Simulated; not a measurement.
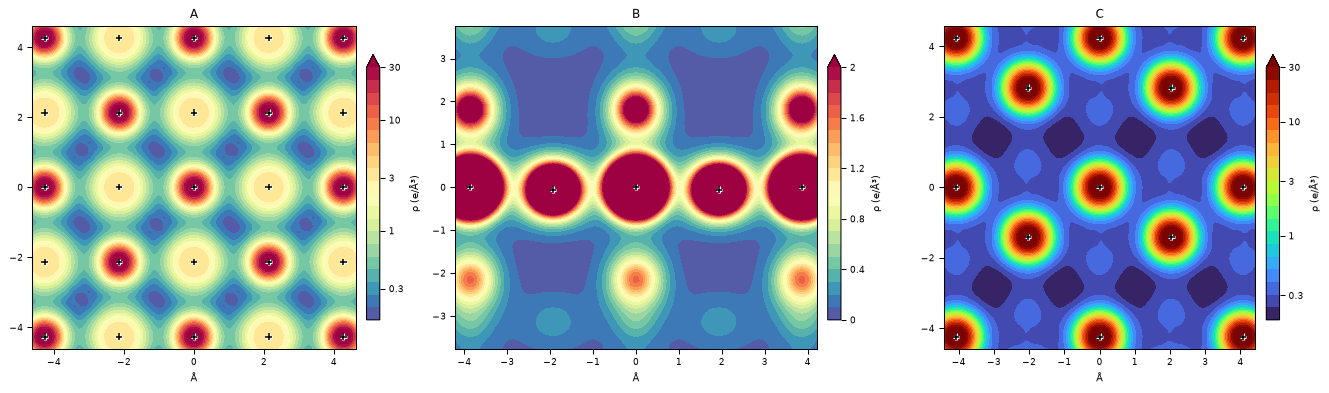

The valence charge density (pseudo) of 3 systems, each on a plane through atoms (crosses mark nuclei in the plane).

Method: Kohn-Sham DFT of a periodic cell, PBE, built-in PAW.

System 1: Ta$_{2}$O$_{5}$, the (101̄) plane of the conventional cell. Space group P2/m; a structure from a database of computed crystals, not necessarily the ambient phase; computed pressure about 4 GPa in this cell.

```
Ta O
1.0
     3.84141    0.00000    0.00000
     0.00000    3.86272    0.00000
    -1.81894    0.00000    6.52896
Ta O
2 5
Direct
  0.35047 0.00000 0.20869
  0.64953 0.00000 0.79131
  0.50000 0.00000 0.50000
  0.81024 0.00000 0.12938
  0.18976 0.00000 0.87062
  0.33788 0.50000 0.20167
  0.66212 0.50000 0.79833
```

System 2: Ni, the (110) plane of the conventional cell. Space group P6₃/mmc; a structure from a database of computed crystals, not necessarily the ambient phase; computed pressure about 7 GPa in this cell; spin-polarised.

System 3: GaN, the (001) plane of the conventional cell. Space group Fm-3m; a structure from a database of computed crystals, not necessarily the ambient phase.

```
Ga N
1.0
     4.27047    0.00000    0.00000
     0.00000    4.27047    0.00000
     0.00000    0.00000    4.27047
Ga N
4 4
Direct
  0.00000 0.00000 0.00000
  0.50000 0.50000 0.00000
  0.50000 0.00000 0.50000
  0.00000 0.50000 0.50000
  0.50000 0.00000 0.00000
  0.00000 0.50000 0.00000
  0.00000 0.00000 0.50000
  0.50000 0.50000 0.50000
```

Which map belongs to which system?

Answer. Panel A is system 3, GaN: the plane holds Ga and N. Ga–N (2.14 Å): the density is about 0.5 e/Å³ at the midpoint. Panel B is system 1, Ta$_{2}$O$_{5}$: the plane holds Ta and O. Ta–O (1.93 Å): the density is about 1 e/Å³ at the midpoint. Panel C is system 2, Ni: the plane holds Ni.

Timing: 3 timed runs behind this (PBE single point; inputs of 2 to 7 atoms) took 0.8 to 4.1 s of wall time each, on 2 to 4 threads of Arm Neoverse V2. Launch command of the longest: `dft run input.yaml --threads 2 --pin off --max-ram 5632MiB --backend cpu --events-out ev --progress --plain --runs-dir out`. The hosts were shared, so the times are rough. The program was a development build.
